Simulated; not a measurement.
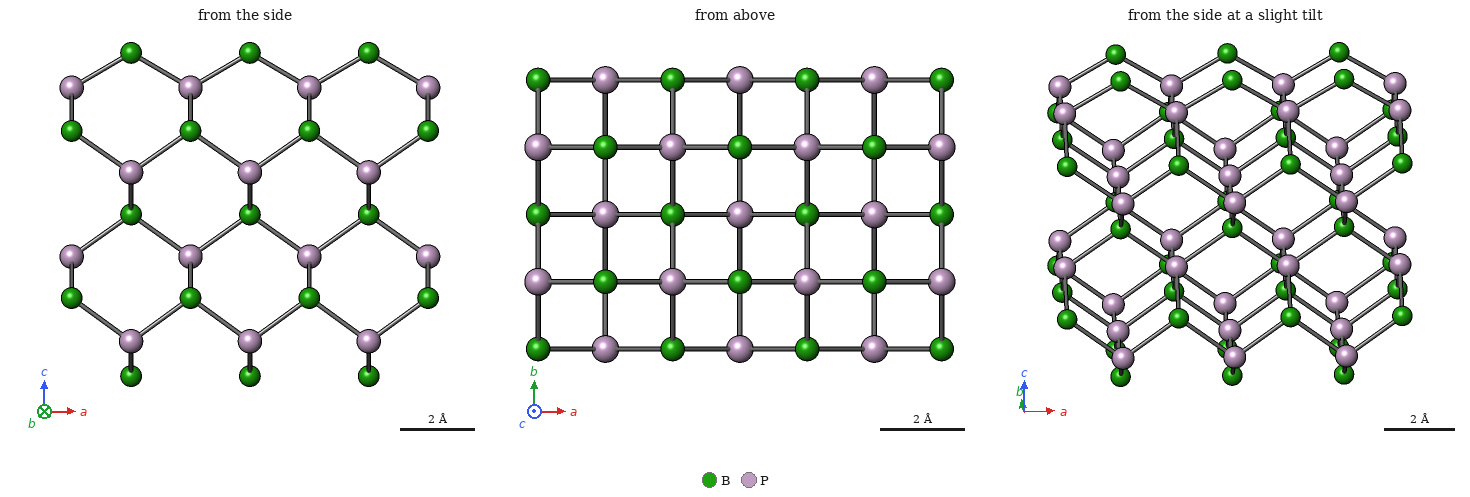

A ball-and-stick picture of a periodic slab, seen from the side, from above and from the side at a slight tilt. The surface normal points up in side views; the vacuum is left out. 3×2 cells are drawn in the plane, with atoms at the edges repeated.

The cell holds 5 B, 4 P. The slab was cut from bulk BP (F-43m).

Question: How is each face terminated?

Answer: The top face ends in B, the bottom face in B. The two faces are alike.

Question: How thick is it?

Answer: About 9 Å from the lowest to the highest atom.

Question: What layers make up the slab, from top to bottom?

Answer: Nine planes: B / P / B / P / B / P / B / P / B.

Question: What facet is shown?

Answer: (1 0 0).

The initial geometry was a structure based on an entry of the Crystallography Open Database, from which, or from its relaxed cell, a slab was cut. The atoms were relaxed in a fixed cell with the program, DFT PBE, scalar-relativistic, plane waves, PAW.

Run time: the PBE relaxation behind this (9 atoms in its input) needed 1.9 min of wall time on one thread of Arm Neoverse V1, with a peak memory of 0.45 GiB. The host was shared with other jobs. The program was a development build.
